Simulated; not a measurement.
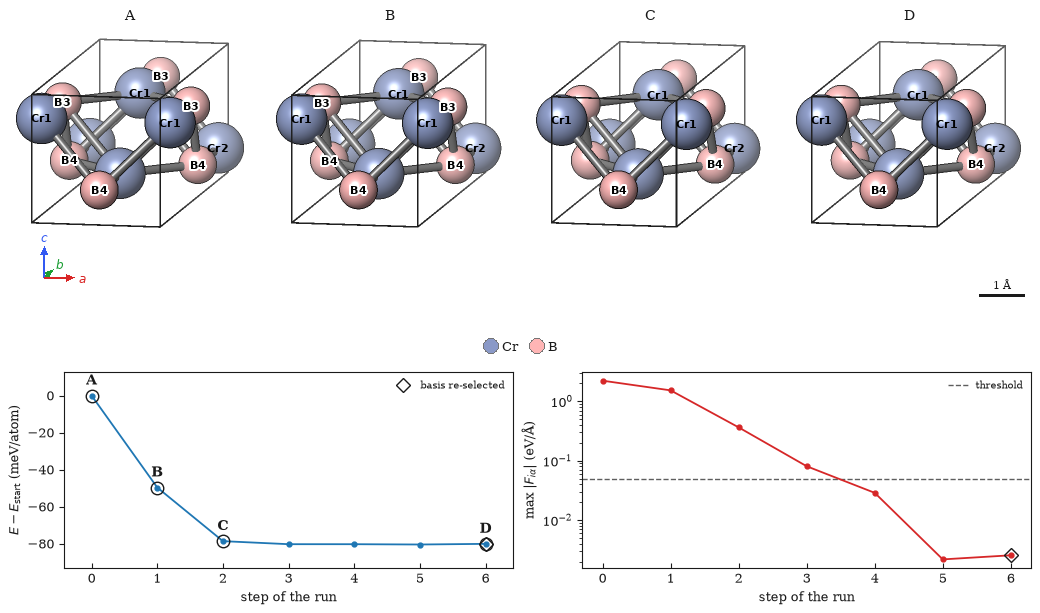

Frames of a relaxation of a crystal of CrB (set up in Cmcm) (coarse preliminary run), marked on the history of the run. The picture is a ball-and-stick view of the conventional cell (2 times the calculation's cell), seen slightly off an axis. Lengths and directions refer to the drawn axes.

Theory: DFT PBEsol, scalar-relativistic, plane waves, PAW. Set-up: plane-wave cutoff 420 eV; k-point mesh 8 × 8 × 6; occupations gaussian; smearing width 0.1 eV; no spin polarisation; cell and atoms relaxed; force threshold 0.05 eV/Å; at most 80 steps.

### What happens along the run?

The largest moves relative to the cell, 0.12 Å, are those of B3 and B4. B3 goes along −b. Cr stays in place. The drawn cell changes as follows: a 2.960 → 2.893 Å (−2.2 %), b 7.810 → 7.774 Å (−0.5 %), c 2.940 → 2.894 Å (−1.6 %); the volume changes by −4.2 %. Among the contacts that change: Cr1–B3 2.374 → 2.249 Å, B3–B4 1.665 → 1.767 Å, Cr1–B4 2.217 → 2.139 Å, Cr1–B3 (another image) 2.129 → 2.185 Å. The space group stays Cmcm (No. 63). Over 5 accepted moves (6 points after the start) the energy falls by 80.1 meV per atom. The largest force component goes from 2.2 to 0.0026 eV/Å. The pressure goes from −7.98 to −0.10 GPa. The SCF was repeated once at an unchanged geometry on a basis and grid sized afresh for the cell, which shifted the energy by 0.3 meV per atom at most. Cost: 28 s on 1 thread of Arm Neoverse V1 (shared host), peak memory 0.35 GiB. Energy changes below include the shifts from bases selected anew. From step 0 to 1: B atoms move most (0.04 Å), volume −3.1 %, energy −49.7 meV per atom. From step 1 to 2: B atoms move most (0.08 Å), volume −1.7 %, energy −29.0 meV per atom. From step 2 to 6: Cr atoms move most (0.02 Å), volume +0.5 %, energy −1.5 meV per atom.

Limits of the set-up: an element that often carries a moment was run without spin polarisation.
